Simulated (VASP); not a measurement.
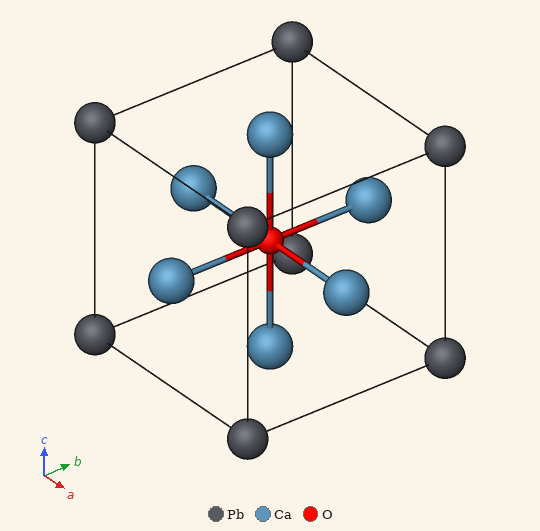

Ca3PbO, space group Pm-3m (No. 221), a = 4.735 Å, b = 4.735 Å, c = 4.735 Å, α = 90.00°, β = 90.00°, γ = 90.00°

```json
{"site": "Pb", "Wyckoff": "1a", "x": "0.0000", "y": "0.0000", "z": "0.0000"}
{"site": "Ca", "Wyckoff": "3c", "x": "0.5000", "y": "0.5000", "z": "0.0000"}
{"site": "O", "Wyckoff": "1b", "x": "0.5000", "y": "0.5000", "z": "0.5000"}
```

Origin: the geometry relaxed with VASP 6.6.1, VASP Kohn-Sham DFT of a periodic cell, LDA, VASP PAW LDA potentials, recommended.

### Compute the Voronoi cell of each site (no radii): faces and volume.

```
site  faces above 1 % of the sphere  volume (Å³)  solid angle by neighbour (%)
  Pb                             12        26.55                        Ca 100
  Ca                             14        22.12              Ca 33 Pb 33 O 33
   O                              6        13.27                        Ca 100
```

Weighted by multiplicity the volumes add up to the cell volume, 106.2 Å³.

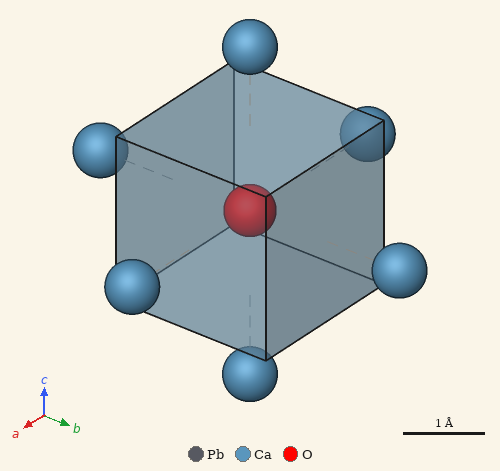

The computed Voronoi cell of O, with the neighbours that bound it.

Timing: the LDA cell relaxation behind this (5 atoms in its input) took 96 s of wall time on one MPI rank of Intel Xeon 6975P-C (Granite Rapids). Command: `mpirun -np 1 vasp_std > vasp.out`. The host was shared, so the time is rough.
